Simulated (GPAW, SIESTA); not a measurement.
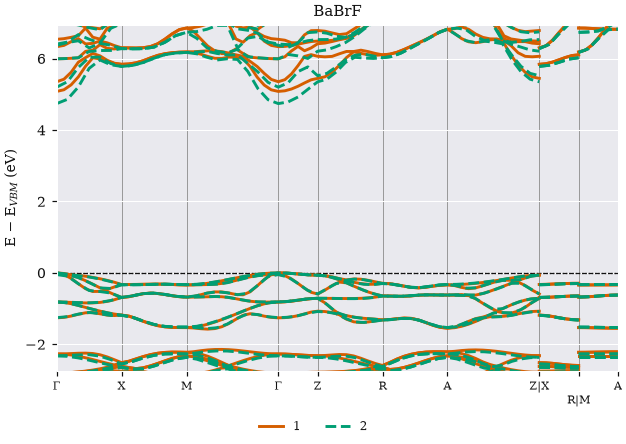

Band structures of BaBrF, space group P4/nmm, 6 atoms in the cell (a = 4.508 Å, c = 7.441 Å (tetragonal axes)), by two programs with one functional on the same cell. Each is counted from its own valence-band top.

Which curve is which? The runs: PBEsol (SIESTA), PBEsol (GPAW).

1 is PBEsol (SIESTA); 2 is PBEsol (GPAW). PBEsol (SIESTA) gives a gap of 5.08 eV along the path and PBEsol (GPAW) gives a gap of 4.74 eV along the path.

Settings. PBEsol (SIESTA): PseudoDojo 0.4 standard (PBEsol files), no spin polarisation, no spin-orbit coupling, 6×6×4 k mesh, Fermi-Dirac smearing of 0.05 eV (SIESTA). PBEsol (GPAW): PAW data sets generated in the run's folder for this functional, no spin polarisation, no spin-orbit coupling, 4×4×3 k mesh, 800 eV cutoff, Fermi-Dirac smearing of 0.05 eV (GPAW).

Spin-orbit coupling is left out, which matters for Br. LDA, GGA and most meta-GGA functionals understate gaps. PBEsol (SIESTA): the basis of atomic orbitals isn't converged, which shifts gaps and empty levels.

Wall-clock times with 6 atoms in the input: PBEsol band structure in GPAW, 3.6 min, on one thread of Intel Xeon 6975P-C (Granite Rapids). The hosts were shared with other jobs.
